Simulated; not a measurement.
Here is a crystal structure:

```cif
data_structure
_symmetry_space_group_name_H-M 'P 1'
_symmetry_Int_Tables_number 1
_cell_length_a 5.8271
_cell_length_b 5.8271
_cell_length_c 6.4763
_cell_angle_alpha 90.000
_cell_angle_beta 90.000
_cell_angle_gamma 120.000
_cell_volume 190.44
loop_
_atom_site_label
_atom_site_type_symbol
_atom_site_fract_x
_atom_site_fract_y
_atom_site_fract_z
_atom_site_occupancy
F1 F 0.33333 0.66667 0.48530 1
F2 F 0.66667 0.33333 0.98530 1
F3 F 0.33333 0.66667 0.01470 1
F4 F 0.66667 0.33333 0.51470 1
F5 F 0.16810 0.33620 0.75000 1
F6 F 0.83190 0.16810 0.25000 1
F7 F 0.66380 0.83190 0.75000 1
F8 F 0.83190 0.66380 0.25000 1
F9 F 0.16810 0.83190 0.75000 1
F10 F 0.33620 0.16810 0.25000 1
As1 As 0.33333 0.66667 0.75000 1
As2 As 0.66667 0.33333 0.25000 1
```

Question: Before looking at a picture, describe the arrangement of atoms.

Answer: It has the composition AsF₅. It belongs to space group P6_3/mmc (No. 194) and has a primitive hexagonal lattice. One cell contains 2 As, 10 F, 12 atoms in all. F bonds to one As at 1.67 to 1.71 Å. Each As atom has five F in a trigonal bipyramidal arrangement at 1.67 to 1.71 Å around it. The bonds build separate AsF5 groups.

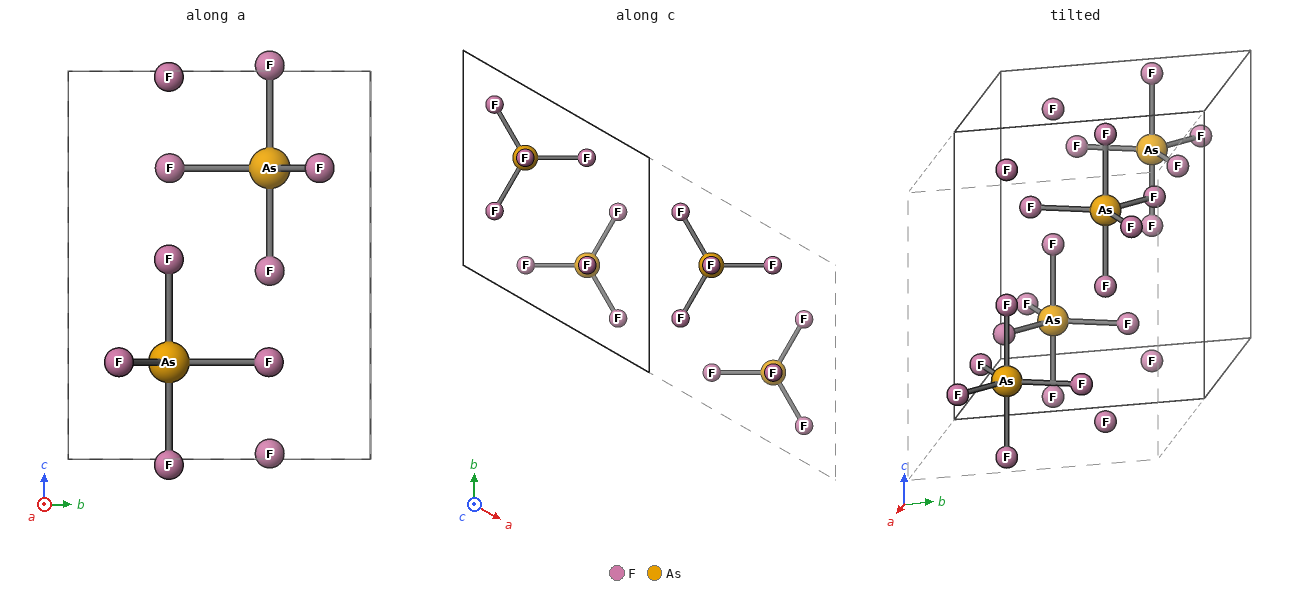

Ball-and-stick representation of a periodic structure, projected along the a axis, along the c axis and slightly off an axis. A block of 2×1×1 cells is shown, with one conventional unit cell in solid outline.

The model is a structure as deposited in the Crystallography Open Database, scaled to 102.9 % of the listed volume; its atoms and cell weren't optimised. It went into a calculation with the program.

At this level of theory the cell isn't at rest (compressed, at 6 GPa and force components up to 1.3 eV/Å), so its distances can differ from those at equilibrium, the more so the softer the solid.

Timing: the run behind this (12 atoms in its input) took 1.7 min (wall time) on one thread (processor not recorded). The program was a development build.
